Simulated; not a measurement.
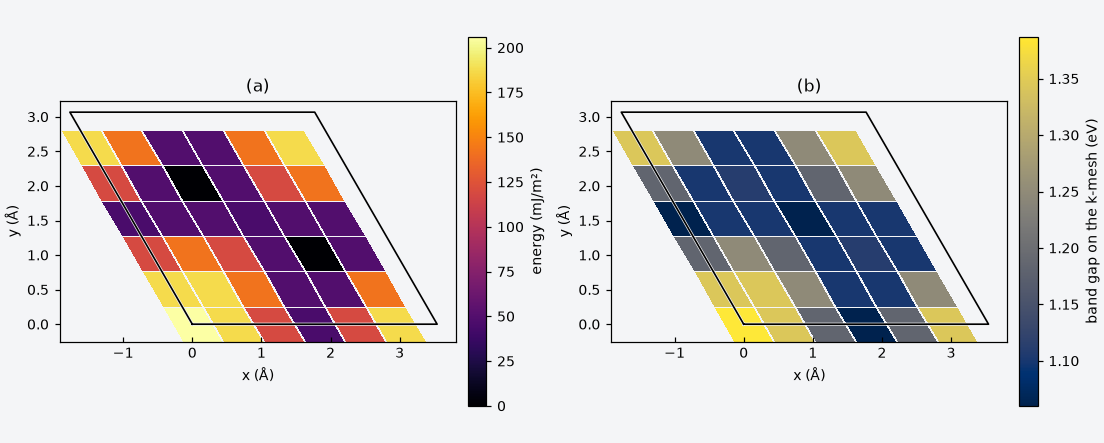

A bilayer of two PtS₂ sheets (1T type), the upper one turned by 180 degrees about the normal (6 atoms in the cell). The upper layer of a bilayer is slid over the lower one; relaxed at each slide: the heights of all atoms; the origin of the map has S4 above S3. Places are given modulo a cell vector. The map is drawn in real space over the plane of the slide. Grid: 6 × 6 points; 7 points were computed and 29 follow by symmetry. Energies: mJ/m², counted from the lowest grid point. The calculation used DFT PBE+D3(BJ), scalar-relativistic, plane waves, PAW. Settings: cutoff 420 eV, k-mesh 9×9×1, gaussian smearing 0.05 eV, no spin polarisation.

Panel (a) is the energy; panel (b) is the computed band gap on the k-mesh, in eV.

Drawn: one coloured cell a grid point, the outline of one cell of the plane.

### How does the band gap on the k-mesh vary over the map, and what is it at the lowest grid point?

It runs from 1.06 eV at (0/6, 3/6) of the cell vectors to 1.39 eV at (0/6, 0/6) of the cell vectors. At the lowest grid point, (2/6, 4/6) of the cell vectors, it is 1.11 eV.

```tsv
second ↓, first →	0/6	1/6	2/6	3/6	4/6	5/6
5/6	1.34	1.25	1.10	1.10	1.25	1.34
4/6	1.18	1.10	1.11	1.10	1.18	1.25
3/6	1.06	1.10	1.10	1.06	1.10	1.10
2/6	1.18	1.25	1.18	1.10	1.11	1.10
1/6	1.34	1.34	1.25	1.10	1.10	1.25
0/6	1.39	1.34	1.18	1.06	1.18	1.34
```

PAW datasets: the set soft_1.

Timing: a run of the calculation behind this (6 atoms in its input) needed 14 min (wall time) on one thread of Arm Neoverse V2. Command: `dft run input.yaml --threads 1 --pin off --max-ram 3072MiB --backend cpu --events-out ev --progress --plain --runs-dir out`. The host was shared with other jobs. The program was a development build.
